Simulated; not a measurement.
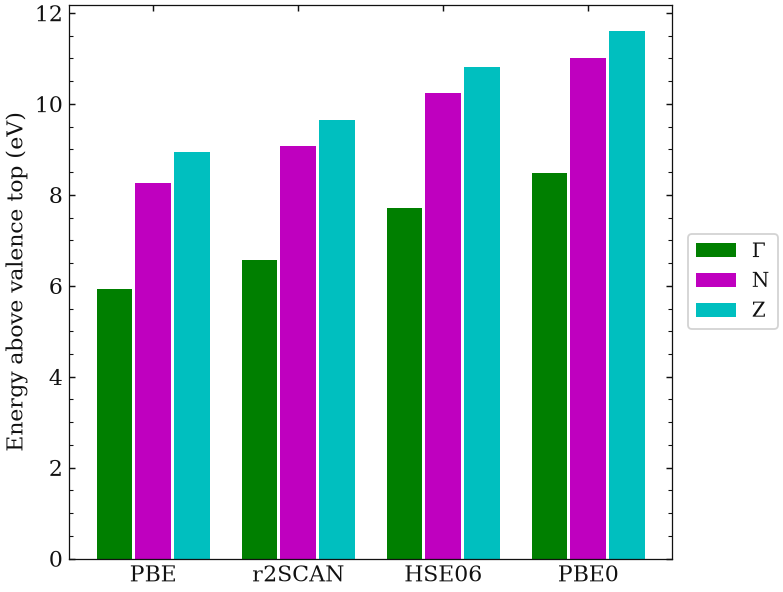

Lowest conduction level at each named k point, counted from the valence-band top at Γ, by several methods on one cell of SiO₂, space group I-42d, 6 atoms in the primitive cell, relaxed with r2SCAN; a = 4.946 Å, c = 7.314 Å (tetragonal axes). All runs are without spin-orbit coupling and carry no moments. In reduced coordinates of the cell that was run, N is (0, 0.5, 0) and Z is (0.5, 0.5, −0.5). The cell is at 4 GPa in PBE.

Q: Does PBE0 shift these levels rigidly from PBE?

A: The shifts are +2.56 eV at Γ, +2.76 eV at N and +2.66 eV at Z, and at points that aren't plotted +2.66 eV (X), +2.69 eV (P), +2.77 eV (Σ) and +2.64 eV (Y): over the named points that both runs hold, a spread of 0.21 eV on a mean of 2.68 eV, so one shift describes them only roughly.

Q: How do the methods rank at Γ?

A: From low to high: PBE 5.93, r2SCAN 6.56, HSE06 7.72, PBE0 8.49 eV.

Q: Do the methods agree on which of these conduction levels is lowest?

A: Yes: all put it at Γ.

```
method  program  Γ (eV)  N (eV)  Z (eV)
   PBE  unnamed    5.93    8.26    8.94
r2SCAN  unnamed    6.56    9.07    9.64
 HSE06  unnamed    7.72   10.24   10.81
  PBE0  unnamed    8.49   11.02   11.60
```

Settings. PBE: built-in PAW set, 8×8×8 k mesh, 420 eV cutoff, Fermi-Dirac smearing of 0.02 eV. r2SCAN: built-in PAW set, 8×8×8 k mesh, 500 eV cutoff, fixed occupations. HSE06: built-in PAW set, 4×4×4 k mesh, 420 eV cutoff, fixed occupations. PBE0: built-in PAW set, 4×4×4 k mesh, 420 eV cutoff, fixed occupations.

The usual form of SiO2 is α-quartz. r2SCAN, HSE06 and PBE0: the PAW data sets were made with another functional. LDA, GGA and most meta-GGA functionals understate gaps. HSE06 and PBE0: the k mesh is coarse, so the values aren't converged, least of all with exact exchange. In reduced coordinates of the cell that was run, X is (0, 0, 0.5), P is (0.25, 0.25, 0.25), Σ is (−0.364, 0.364, 0.364) and Y is (−0.229, 0.229, 0.5).

Wall time of the runs with 6 atoms in the input: PBE band structure, 5.5 s; r2SCAN single point, 8.8 s; PBE0 single point, 36 s; HSE06 single point, 37 s. They ran on 4 threads of Arm Neoverse V1. Launch command: `dft run input.yaml --threads 4 --pin off --max-ram 6451MiB --backend cpu --events-out ev --progress --plain --runs-dir out`. This isn't a like-for-like benchmark. The hosts were shared with other jobs. The program was a development build.
